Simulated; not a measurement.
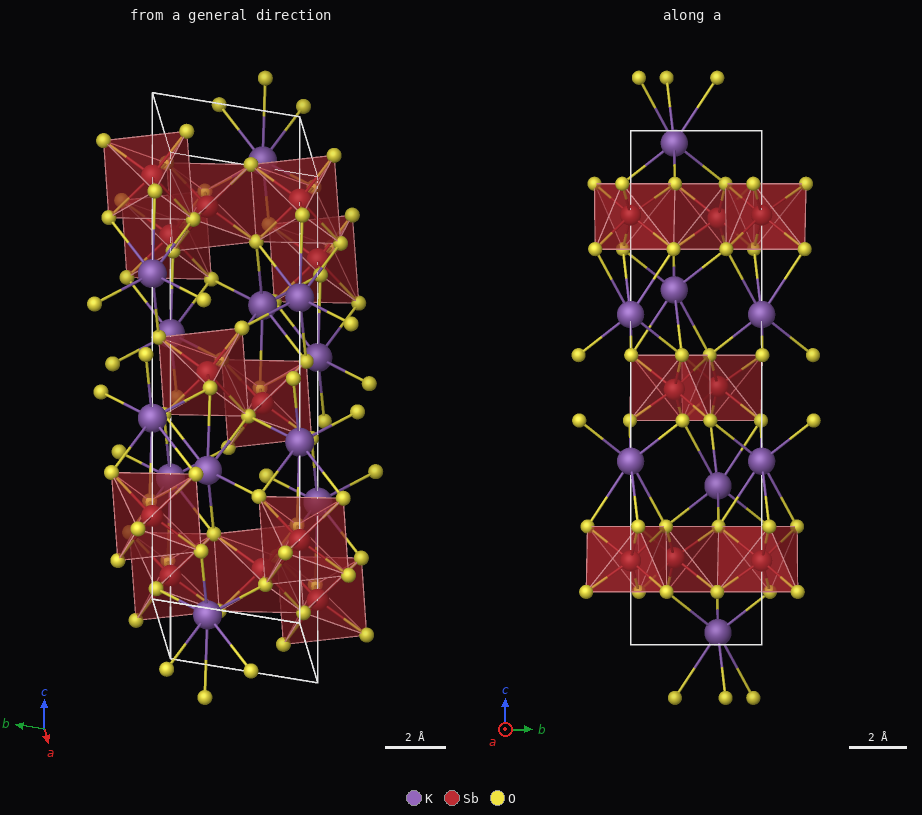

The figure gives a polyhedral picture of the atoms, viewed from a general direction and along the a axis. The parallelepiped is the conventional unit cell. A few atoms beyond the faces are included.

The composition is KSbO3.

### What is the coordination of K?

Six O at about 2.6 to 2.8 Å.

### What does the coordination shell of Sb look like?

Six O in a distorted octahedral arrangement at about 2.0 Å.

### Does the bonding give isolated units, chains, sheets or a framework?

With all bonds counted the structure is a three-dimensional framework. Leaving out the bonds to K, what remains is SbO3 layers parallel to (001).

### State the type of polyhedra and their mode of sharing.

The polyhedra are SbO6 octahedra; they share edges.

Origin of the cell: a structure as deposited in the Crystallography Open Database, scaled to 100.2 % of the listed volume. The atoms were relaxed in a fixed cell with the program, DFT, PAW plane waves, PBE.

At this level of theory the cell isn't at rest (compressed, at 5 GPa), so its distances can differ from those at equilibrium, the more so the softer the solid.

The run behind this (10 atoms in its input) took 77 s (wall time) on 2 threads of Arm Neoverse V1. The command was `dft run input.yaml --threads 2 --pin off --max-ram 3584MiB --backend cpu --events-out ev --progress --plain --runs-dir out`. The host was shared, so the time is rough. The program was a development build.
